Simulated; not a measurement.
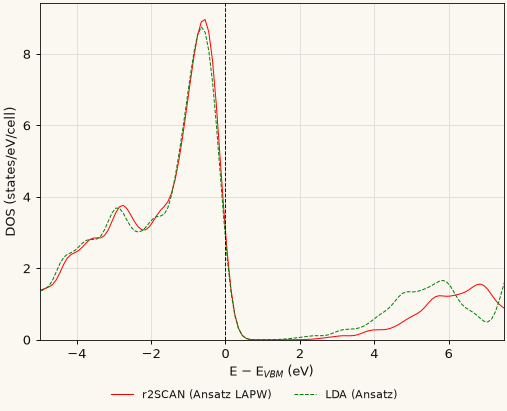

Total densities of states of SnO$_{2}$, space group I4_1/amd (No. 141), 6 atoms in the primitive cell (a = 4.000 Å, c = 10.247 Å (tetragonal axes)), by two methods on the same cell. The DOS curves are built from the levels of the k mesh with Gaussians 0.55 eV wide, which also blur the band edges; ripples of that width can come from the mesh. Each is counted from its own valence-band top.

Question: How do the methods compare?

Answer: r2SCAN (LAPW) gives a gap of 2.28 eV and LDA gives a gap of 1.49 eV.

Settings. r2SCAN (LAPW): all-electron LAPW, no spin polarisation, no spin-orbit coupling, 9×9×9 k mesh, Fermi-Dirac smearing of 0.05 eV. LDA: built-in PAW, no spin polarisation, no spin-orbit coupling, 9×9×9 k mesh, 420 eV cutoff, Fermi-Dirac smearing of 0.05 eV.

Gaps are the smallest over all k points computed. The two runs differ in basis as well. The cell is at −1 GPa in r2SCAN (LAPW) and −4 GPa in LDA. LDA, GGA and most meta-GGA functionals understate gaps. The usual form of SnO2 is rutile. LDA: the PAW data sets were made with another functional.

Wall time of the runs with 6 atoms in the input: LDA band structure, 4.6 s on 2 threads of AMD EPYC 9R45 (Zen 5); r2SCAN band structure, 30 s on 4 threads of Intel Xeon Platinum 8488C (Sapphire Rapids). Each time covers all that its run computed. The hosts were shared, and the program was a development build.
